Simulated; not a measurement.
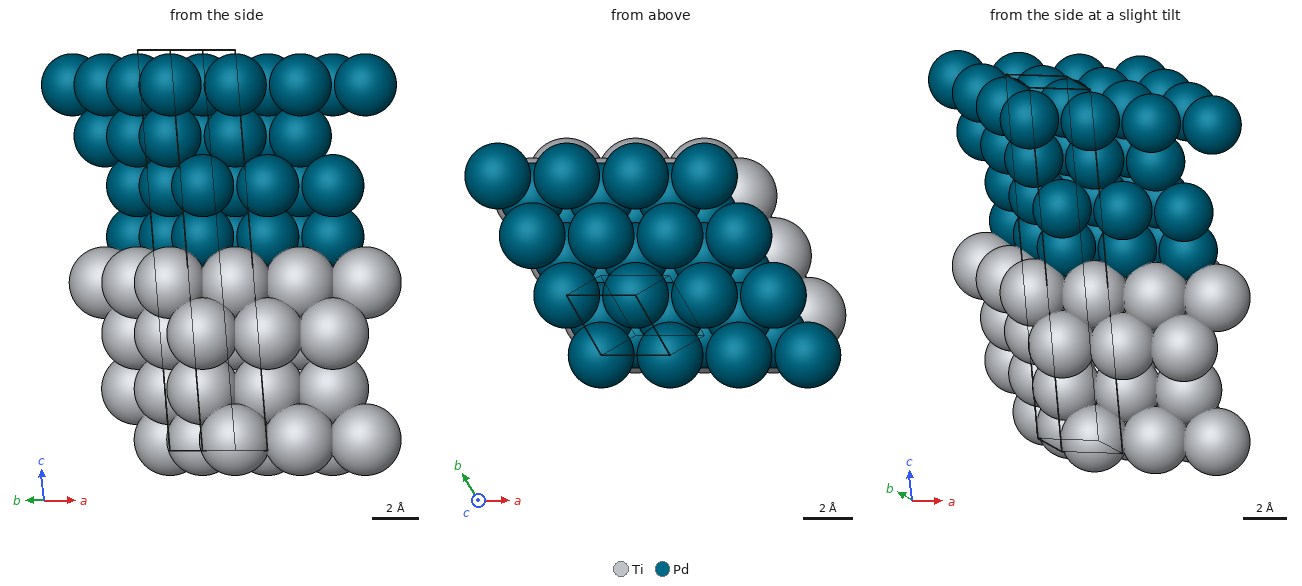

A space-filling picture of a periodic stack of two materials, seen from the side, from above and from the side at a slight tilt; the box is the simulation cell in a reduced setting, and 3×3 cells are drawn in the plane (a layer on the cell's face shows at both ends).

Question: Name the layers and the planes on which they meet.

Answer: Ti (1 1 1) (Fm-3m, 4 atoms) and Pd (1 1 1) (Fm-3m, 4 atoms).

Question: Give the in-plane cell and the period of the stack.

Answer: The in-plane vectors are 2.87 and 2.87 Å long, those of Ti, to which Pd is strained; the stack repeats after 17.7 Å.

The atoms and the stacking vector were relaxed with DFT PBEsol, scalar-relativistic, plane waves, PAW, the in-plane cell held. The two parents, named as they started, are listed structures, not always the stable forms, and thin layers can change their stacking on relaxation.

Timing: the PBEsol cell relaxation behind this (8 atoms in its input) needed 2.5 min (wall time) on one thread (processor not recorded). The program was a development build.
